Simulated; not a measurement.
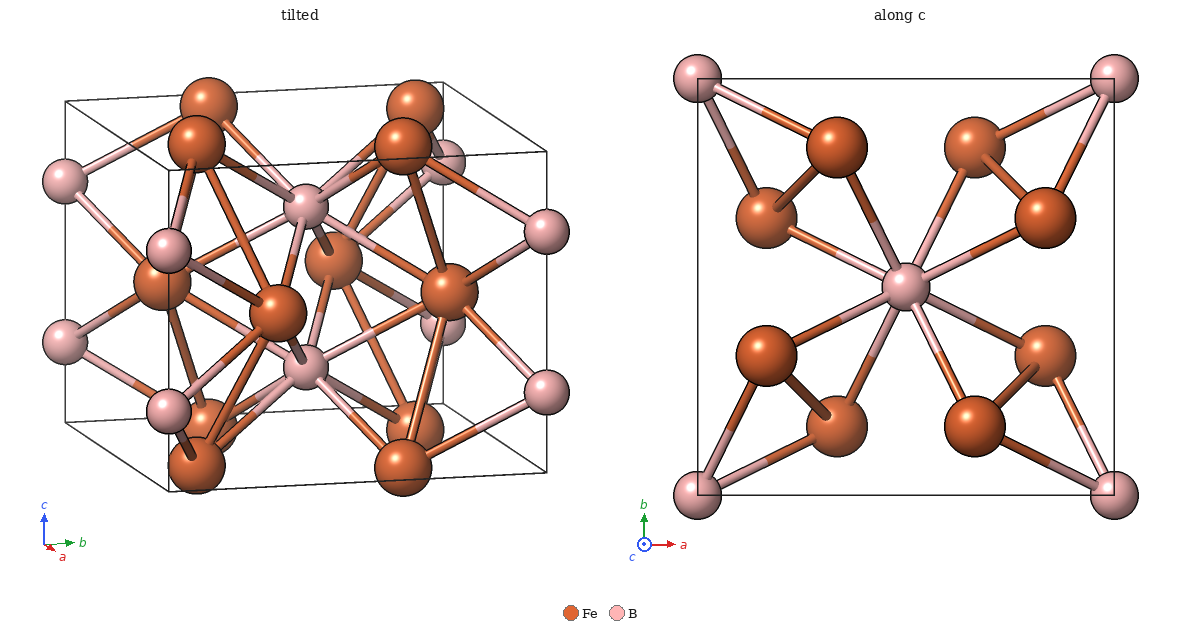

We look at a ball-and-stick model of the crystal slightly off an axis and along the c axis. Thin lines show the conventional unit cell, with boundary atoms drawn in all their periodic places. Cell: a = 4.98 Å, b = 4.98 Å, c = 4.16 Å, α = 90.00°, β = 90.00°, γ = 90.00°.

Starting structure: a structure as deposited in the Crystallography Open Database. Earlier steps of the study, as a rule a relaxation of our own, may have changed the cell and positions, so they can lie some per cent off the listed ones. An electronic-structure calculation with the program was run on it.

In words:

Formula: Fe2B. Its lattice is body-centred tetragonal, its space group I4/mcm (No. 140). The cell comprises 4 formula units: 8 Fe, 4 B. By contacts within bonding range, the coordination numbers are Fe 7 and B 8. Not all metal-metal contacts are counted.

Level of theory and settings: unnamed code, DFT PBEsol, scalar-relativistic, plane waves, PAW, E_cut = 420 eV, k-points about 0.16 Å⁻¹ apart, Gaussian smearing of 0.1 eV, collinear spins.

Which atoms carry magnetic moments in this run, and how do they order?

The state reached is ferromagnetic. Sizes: Fe 1.6 μB; net moment 6.5 μB in the run's cell of 6 atoms.

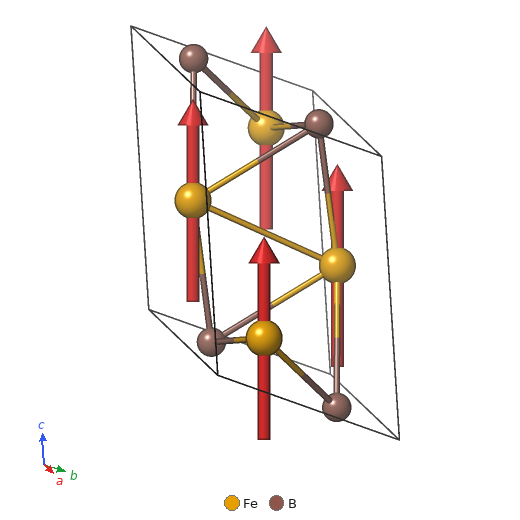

Site moments above 0.25 μB as arrows, small induced ones on non-metal atoms left out (red along the largest or up, blue against, purple across). The run's cell of 6 atoms is drawn, so axes and origin can differ from the first picture.

Does it come out as a metal, or with a gap?

A metal: bands cross the Fermi level.

State the Bader charges by element.

Fe +0.23 e; B -0.46 e.

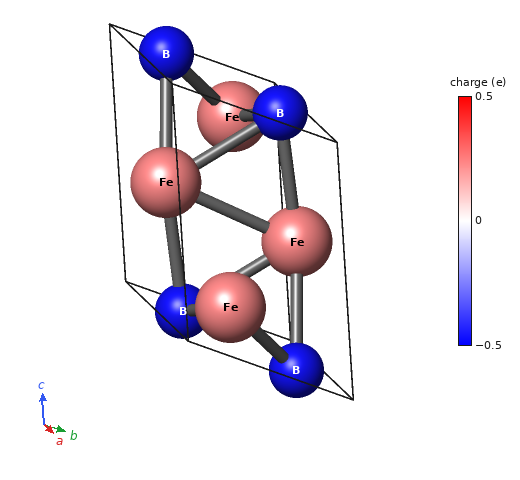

The atoms coloured by those charges. The run's cell of 6 atoms is drawn, so axes and origin can differ from the first picture.

Is the structure in equilibrium?

Yes. All forces vanish to within 0.01 eV/Å. The pressure is 0.0 GPa, close to zero.

Timing: a run of the calculation behind this (6 atoms in its input, 2 SCF iterations) took 98 s of wall time on 2 threads of Arm Neoverse V2, with a peak memory of 1.1 GiB. Command: `dft run input.yaml --threads 2 --pin off --max-ram 5120MiB --backend cpu --events-out ev --progress --plain --runs-dir out`. The host was shared, so the time is rough. The program was a development build.
